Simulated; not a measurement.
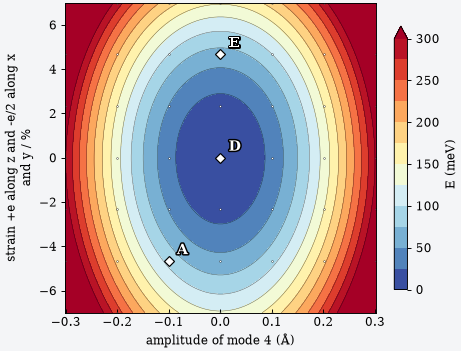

GaP (F-43m, No. 216; 4 atoms in the cell). The energy is mapped over a normal mode and a strain (zone-centre modes of the 4-atom cell of this scan, which folds in the wave vector (0, 1/2, 1/2) of the primitive cell). Coordinates scanned: (1) amplitude of mode 4 (101 cm⁻¹), largest displacement in the unstrained cell; (2) strain +e along z and -e/2 along x and y. Nothing is relaxed (the pattern is fixed in fractional coordinates). Grid: 7 × 7 points; 28 points were computed and 21 follow by symmetry. Points are written as (first, second). Energies: meV per cell, counted from the lowest grid point. Computed with an electronic-structure code, DFT LDA, scalar-relativistic, plane waves, PAW. Settings: cutoff 420 eV, k-mesh 8×8×6 in the order of the run's cell vectors, gaussian smearing 0.05 eV, no spin polarisation.

The picture shows filled contours, dots at the grid points, one colour for all values above the top of the scale, lettered points. Between grid points the surface is interpolated.

Question: Is D the lowest point of the computed grid?

Answer: Yes. D, at (0.0 Å, 0.00 %), has the lowest energy of the grid.

Question: What kind of point is each of A, D: minimum, saddle, maximum or slope?

Answer: A: on a slope; D: minimum. (In these two coordinates alone; a stationary point may lie a little off the grid point.)

Question: Rank the lettered points by energy, lowest first.

Answer: D (0 meV), E (66 meV), A (93 meV).

PAW datasets: the set soft_1.

The run behind this (4 atoms in its input) took 13 min (wall time) on one thread of Arm Neoverse N1. Launch command: `dft run input.yaml --threads 1 --pin off --max-ram 2048MiB --backend cpu --events-out ev --progress --plain --runs-dir out`. The host was shared, so the time is rough. The program was a development build.
